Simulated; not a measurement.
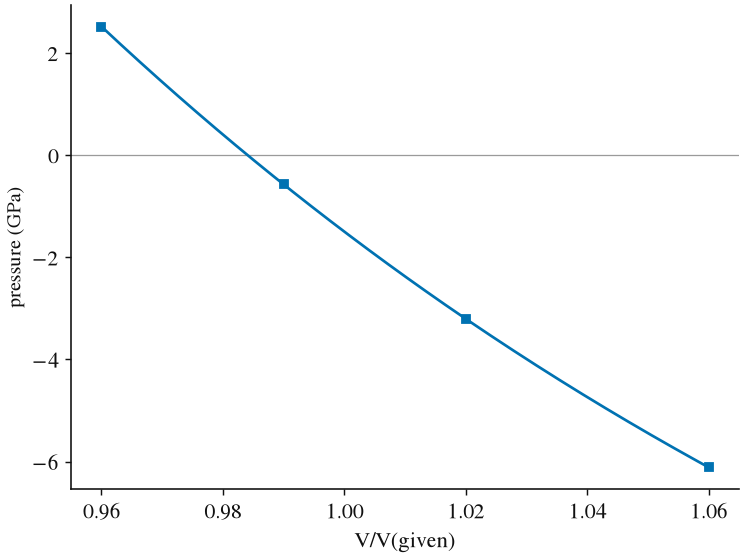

Plotted: pressure against V/V(given).

How it was computed, with an electronic-structure code: periodic Kohn-Sham DFT of a crystal at fixed atoms, scaled to the stated factor times the given cell; pressure positive in compression. Level: LDA.

> For which of these solids was it computed?
A. BN, F-43m (No. 216), 5.9 Å³/atom
B. Si, Fd-3m (No. 227), 20.0 Å³/atom
C. InP, Fm-3m (No. 225), 23.3 Å³/atom
D. SrCd, Pm-3m (No. 221), 32.1 Å³/atom

B, Si: pressure from −6.111 GPa to 2.515 GPa. The others give: BN, pressure from −29.8 GPa to 14.2 GPa; InP, pressure from −11.448 GPa to −6.896 GPa; SrCd, pressure from −2.878 GPa to −0.407 GPa.

For BN, limits of the calculation: PAW files made with PBE.

For InP, limits of the calculation: PAW files made with PBE; the volumes run don't bracket the minimum of the energy, so any equilibrium value is extrapolated.

For Si, limits of the calculation: PAW files made with PBE.

For SrCd, limits of the calculation: the volumes run don't bracket the minimum of the energy, so any equilibrium value is extrapolated.

Cost: 26 timed runs behind this (inputs of 2 atoms) needed 0.97 to 21 s of wall time each (median 2.7 s), on one thread of various Arm Neoverse and Intel Xeon processors. The hosts were shared with other jobs. The program was a development build.
